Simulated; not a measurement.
Single-point calculation of SrVO₃ (part 1 of 3)

System: SrVO₃ (Pm-3m, 5 atoms in the cell).
Method: DFT r2SCAN+U+J, scalar-relativistic, plane waves, PAW, U = 2 eV, J = 0.7 eV on V atom 2 d, spin-polarised.

The structure derives from an entry of the Crystallography Open Database. It belongs to a series of runs on one base structure; here: random orbitals: random, high filling. Figures and captions count atoms from 1; the log counts them from 0 in places.

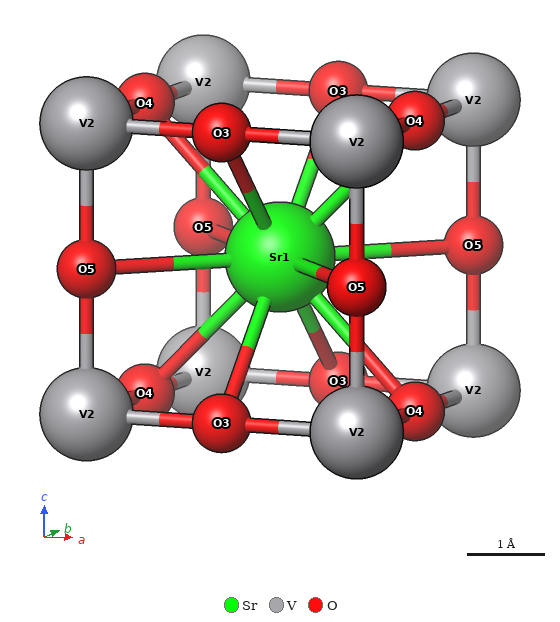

The structure as given in the input (ball-and-stick view of the cell of the calculation, seen slightly off an axis; atoms are numbered from 1 in the order of the input).

Summary:

| quantity | value |
| --- | --- |
| outcome | converged |
| space group (tolerance 0.01 Å) | Pm-3m (221) |
| electrons treated | 41 |
| free energy | −8184.0889 eV |
| Fermi energy | 11.816 eV |
| gap on the k-point mesh | none (metallic) |
| net moment of the cell | 1.00 μB |
| integrated absolute moment | 1.36 μB |
| pressure | 0.69 GPa |
| largest force (length of the vector) | under 0.001 eV/Å |
| hardware | 4 threads of Arm Neoverse V1, 24 GiB of memory available, shared host |
| wall time | 36 s (CPU time 2.3 min) |
| peak memory | 0.71 GiB |

The program warns: the typed occupations were not kept; no lower state was ruled out; the occupation matrices lower the symmetry.

The input:
```yaml
crystal:
  lattice:
    - [3.8408994, 0.0, 0.0]
    - [0.0, 3.8408994, 0.0]
    - [0.0, 0.0, 3.8408994]
  atoms:
    - { symbol: Sr, position: [0.5, 0.5, 0.5] }
    - { symbol: V, position: [0.0, 0.0, 0.0], spin: 1.0 }
    - { symbol: O, position: [0.5, 0.0, 0.0] }
    - { symbol: O, position: [0.0, 0.5, 0.0] }
    - { symbol: O, position: [0.0, 0.0, 0.5] }
basis:
  ecutwfc: 500
  ecutrho_ratio: 4
kpoints:
  mp_grid: { grid: [5, 5, 5] }
hamiltonian:
  xc: r2scan
  hubbard:
    sites:
      - { site: 1, l: d, u: 2.0, j: 0.7, starting_ns: [{ spin: up, occupation_matrix: s1up }, { spin: down, occupation_matrix: s1down }] }
    occupation_matrices:
      s1up:
        matrix:
          - [0.28691, -0.33238, 0.22662, -0.09065, -0.11079]
          - [-0.33238, 0.4339, -0.28221, 0.11288, 0.13797]
          - [0.22662, -0.28221, 0.21241, -0.07697, -0.09407]
          - [-0.09065, 0.11288, -0.07697, 0.05079, 0.03763]
          - [-0.11079, 0.13797, -0.09407, 0.03763, 0.06599]
      s1down:
        matrix:
          - [0.02, 0.0, 0.0, 0.0, 0.0]
          - [0.0, 0.02, 0.0, 0.0, 0.0]
          - [0.0, 0.0, 0.02, 0.0, 0.0]
          - [0.0, 0.0, 0.0, 0.02, 0.0]
          - [0.0, 0.0, 0.0, 0.0, 0.02]
    ns_hold: { iters: 5 }
scf:
  occupations: { method: gaussian, width: 0.05 }
  lower_state_search: "off"
  max_iter: 150
output:
  forces: true
  stress: true
  eigenvalues: true
  populations: true
  hubbard: { sites: [{ site: 1, l: d }] }
  write_density: true
  write_potential: true
  elf: true
  volumetric_format: npy
magnetization:
  spin_polarized: true
```

Run as:
```bash
dft run input.yaml --threads 4 --pin off --max-ram 6144MiB --backend cpu --events-out ev --progress --plain --runs-dir out
```

Log:
```
Warning: crystal.symmetry: narrowed to the stabiliser of the occupation matrices — unitary ops 48 → 2; lowered by the specified shell (site 1, l: d); largest admitted image defect 2.2e-16, smallest excluded 2.2e-1 — at a splitting's scale: the group the occupation matrices' own texture admits
Sr: projections on atomic orbitals take those of the free atom [Ar 3d10] 4s2 4p6 5s2, of charge +0.00 (hamiltonian.pseudopotentials.projection_atoms); the dataset's partial waves leave at most 2.8e-6 of an orbital's norm unspanned inside its sphere
V: projections on atomic orbitals take those of the free atom [Ne] 3s2 3p6 3d3 4s2, of charge +0.00 (hamiltonian.pseudopotentials.projection_atoms); the dataset's partial waves leave at most 5.8e-7 of an orbital's norm unspanned inside its sphere
O: projections on atomic orbitals take those of the free atom [He] 2s2 2p4, of charge +0.00 (hamiltonian.pseudopotentials.projection_atoms); the dataset's partial waves leave at most 1.9e-8 of an orbital's norm unspanned inside its sphere
Engine: dft, aarch64-unknown-linux-gnu
Pseudopotentials: kind: paw
Pseudopotential: Sr, paw, valence charge 10, recommended cutoff 500 eV (meta_gga), Sr.paw
Pseudopotential: V, paw, valence charge 13, recommended cutoff 500 eV (meta_gga), V.paw
Pseudopotential: O, paw, valence charge 6, recommended cutoff 500 eV (meta_gga), O.paw
Functional definition: r2SCAN
  parameter k0 = 0.174
  parameter k1 = 0.065
  parameter a1 = 4.9479
  exchange = r2scan_x(k0 = k0, k1 = k1, a1 = a1)
  correlation = r2scan_c
Crystal: 5 atoms, lattice volume = 56.663 Å³
Basis set: ecut = 500 eV, 1419 PW (Γ), exchange–correlation on 120×120×120 points (64 copies of the dense FFT grid, shifted against one another)
Bands: 26, of which v1, the nominal top of the filled ones, is band 21 counted from 1 (20 counted from 0)
Symmetry: 2 space group operations
k-points: 63 of 125
Non-local potential: Sr, projectors of the file, l = 0: 3, l = 1: 2, l = 2: 2
Non-local potential: V, projectors of the file, l = 0: 3, l = 1: 2, l = 2: 3, l = 3: 1
Non-local potential: O, projectors of the file, l = 0: 2, l = 1: 2, l = 2: 1
PAW form: soft (Blöchl's): semilocal exchange-correlation on the pseudo side does not see the compensation charge
PAW frozen core: Sr, regenerated for the run's functional (the file was generated under x = pbe(κ = 0.804, μ = 0.2195149727645171), c = pbe(β = 0.06672455060314922))
PAW frozen core: V, regenerated for the run's functional (the file was generated under x = pbe(κ = 0.804, μ = 0.2195149727645171), c = pbe(β = 0.06672455060314922))
PAW frozen core: O, regenerated for the run's functional (the file was generated under x = pbe(κ = 0.804, μ = 0.2195149727645171), c = pbe(β = 0.06672455060314922))
PAW one-centre angular grid: Sr, 302 points (default); XC on 160 Gauss nodes
PAW one-centre angular grid: V, 590 points (default); XC on 160 Gauss nodes
PAW one-centre angular grid: O, 302 points (default); XC on 160 Gauss nodes
Initial density: superposition of atomic densities (chi_scale 0.1, normalization cell, long waves kept (reshape's long-wave potential 0.00 eV rms))
Starting moments: Σ|m| = 1 μB on 1 of 5 sites
Initial wavefunctions: pseudopotential atomic-orbital guess
Functional: x = r2scan, c = r2scan; τ floored in thin density (d = 2e-4 eV/Å³)
```
